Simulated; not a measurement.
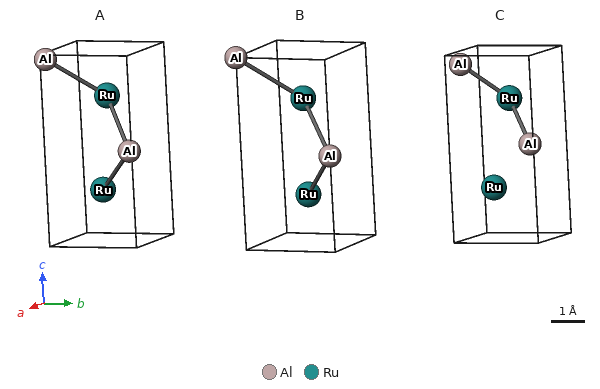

3 geometries from one relaxation of a crystal of AlRu (set up in P1), in shuffled order. The picture is a ball-and-stick view of the cell of the calculation, reduced to other axes, seen slightly off an axis. Lengths and directions refer to the drawn axes.

Case: all atoms moved at random, sigma 0.4 Å for each component, cell strained at random, sigma 0.06; relaxed back.

These are results of DFT PBEsol, scalar-relativistic, plane waves, PAW, not measurements. Set-up: plane-wave cutoff 420 eV; k-point mesh 12 × 12 × 6; occupations gaussian; smearing width 0.15 eV; no spin polarisation; cell and atoms relaxed; force threshold 0.01 eV/Å; at most 80 steps.

Question: Order the frames from highest to lowest energy.

Answer: C, A, B. They are steps 0, 2, 8, at +1797 meV per atom, +232 meV per atom relative to the last. The atom that moves furthest relative to the cell is an Al atom (0.60 Å along [2 −3 1]). By element the largest moves are Al 0.60 Å, Ru 0.55 Å. The volume changes by +6.7 %, with a 2.915 → 2.975 Å (+2.1 %), b 2.950 → 2.976 Å (+0.9 %), c 5.892 → 5.953 Å (+1.0 %), α 85.5° → 90.0°, β 81.7° → 90.0°, γ 80.7° → 90.0°. Near-neighbour distances that change, for instance: Al–Ru 3.425 → 2.577 Å, Al–Ru 3.293 → 2.577 Å, Al–Ru 1.891 → 2.577 Å, Al–Ru 1.952 → 2.577 Å. New near contacts form, among them: Al–Ru (3.19 → 2.58 Å), Al–Ru (3.29 → 2.58 Å), Al–Ru (3.43 → 2.58 Å). Among the angles between lasting bonds that change: Ru–Al–Ru 143.0° → 180.0°, Al–Ru–Al 106.1° → 70.5°, Al–Ru–Al 148.8° → 180.0°. The space group (tolerance 0.01 Å) goes from P1 (No. 1) to Pm-3m (No. 221). After 6 accepted moves (8 points after the start) the energy has fallen by 1797 meV per atom. Largest force component: 11 eV/Å at the start, 0.00033 eV/Å at the end. Pressure: 67.00 GPa at the start and 0.01 GPa at the end. At 2 points the geometry stayed and the basis and grid were re-selected for the new cell (energy shift of 2.6 meV per atom at most each time).

Cost: the PBEsol cell relaxation behind this (4 atoms in its input) took 8.5 min of wall time on one thread of Arm Neoverse V1, with a peak memory of 0.74 GiB. Command: `dft run input.yaml --threads 1 --pin off --max-ram 2560MiB --backend cpu --events-out ev --progress --plain --runs-dir out`. The host was shared, and the program was a development build.
